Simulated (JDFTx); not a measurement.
**Energy of NaH along an even scaling of the cell**

System: NaH (2 atoms in the cell).
Method: Kohn-Sham DFT of a periodic cell, PBE, PseudoDojo-SR-PBE-0.5-standard, no spin polarisation (JDFTx 1.7.0 (patched build)).

The 7 runs differ only in the geometry, by an even scaling of the cell at fixed fractional positions. The structure derives from an entry of the Crystallography Open Database.

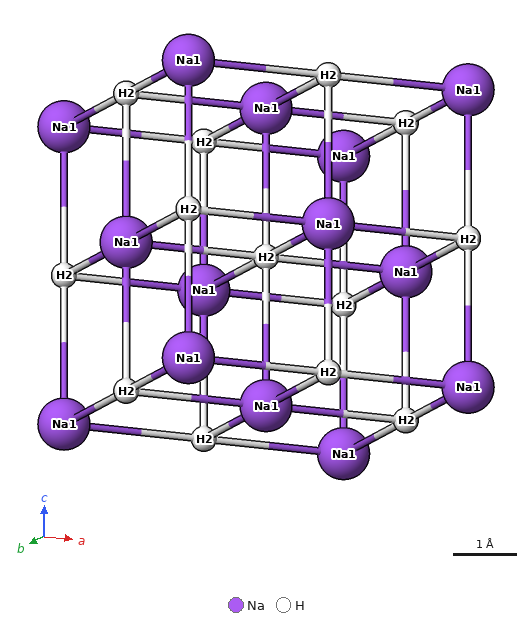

Figure 1. The structure of run 4 (ball-and-stick view of the cell 4 times as large as that of the calculation, set on its symmetry axes, seen at an oblique angle; atoms are numbered from 1 in the order of the input).

### Input of run 4
```
lattice \
    0.0000000000     4.6109317441     4.6109317441 \
    4.6109317441     0.0000000000     4.6109317441 \
    4.6109317441     4.6109317441     0.0000000000
coords-type Lattice
ion Na     0.0000000000     0.0000000000     0.0000000000 1
ion H      0.5000000000     0.5000000000     0.5000000000 1

ion-species pseudo/Na.upf
ion-species pseudo/H.upf
elec-cutoff 44 352
elec-ex-corr gga-PBE
kpoint-folding 9 9 9
elec-smearing Fermi 0.0018374661
elec-n-bands 10
electronic-SCF nIterations 100 energyDiffThreshold 1e-09
electronic-minimize nIterations 30 energyDiffThreshold 1e-7
forces-output-coords Cartesian

dump-name run.$VAR
dump End Ecomponents EigStats BandEigs Kpoints Forces Stress
```

Command:
```bash
jdftx -c 1 -i NaH.in -o NaH.out
```

Lattice vectors (Å) and fractional positions of run 4:
```
   0.000000    2.440000    2.440000
   2.440000    0.000000    2.440000
   2.440000    2.440000    0.000000
Na  0.000000  0.000000  0.000000
H   0.500000  0.500000  0.500000
```

Run 3 differs from it as follows:
```diff
-    0.0000000000     4.6109317441     4.6109317441 \
-    4.6109317441     0.0000000000     4.6109317441 \
-    4.6109317441     4.6109317441     0.0000000000
+    0.0000000000     4.5799849609     4.5799849609 \
+    4.5799849609     0.0000000000     4.5799849609 \
+    4.5799849609     4.5799849609     0.0000000000
```

### Results, with one run withheld

```csv
run,volume per atom (Å³),"free energy per atom, from the lowest run given (meV)",pressure (GPa),gap on the mesh (eV)
1,13.655,1.02,0.83,4.13
2,13.946,0.00,0.30,4.09
3,14.236,?,?,?
4,14.527,0.63,−0.62,4.01
5,14.817,2.12,−1.02,3.98
6,15.108,4.29,−1.38,3.94
7,15.398,7.09,−1.71,3.91
```

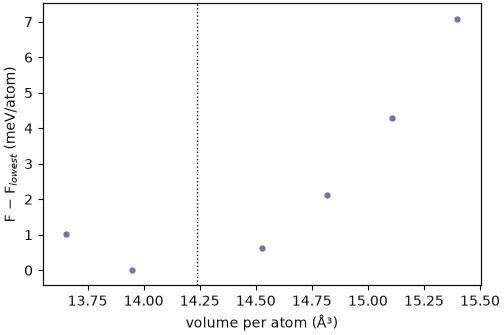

Figure 2. Free energy per atom of the runs given; the dotted line marks run 3.

What should run 3 give?

A cubic polynomial in V^(−2/3) (the Birch–Murnaghan form), fitted to the 6 runs given, misses them by under 0.01 meV per atom. With x = V^(−2/3) − 0.16776 Å⁻², it reads F = 0.73671 − 533.17 x + 79123 x² − 75811 x³ (meV per atom). At run 3 it gives −0.10 meV per atom, and the run itself gives −0.10. The slope of the fit gives a pressure −dF/dV of −0.18 GPa there, and the run prints −0.18 GPa. The fit has its minimum at 14.124 Å³ per atom, where V d²F/dV² gives 23.1 GPa: the bulk modulus at this level, since symmetry fixes the shape and the positions. The gap on the mesh goes, without turning, from 4.13 eV in run 1 to 3.91 eV in run 7; run 3 has 4.05 eV. These are gaps of this functional on this mesh, which can miss the band edges; they aren't the measured gap.

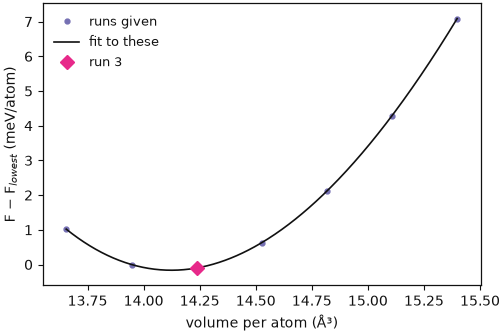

Figure 3. The fit and the withheld run.

### Some lines of the output (run 3)
```
[...]
unit cell volume = 192.142
     Etot =      -46.3115801553278601
	HOMO-LUMO gap: +0.148921
	Optical gap  : +0.174743 at state 9 ( [ +0.000000 +0.111111 -0.444444 ] spin 0 )
```

Cost: 7 timed runs behind this (PBE equation of state; inputs of 2 atoms) needed 20 to 21 s of wall time each (median 20 s), on one thread of Intel Xeon Platinum 8488C (Sapphire Rapids). The hosts were shared with other jobs, which can slow a run.
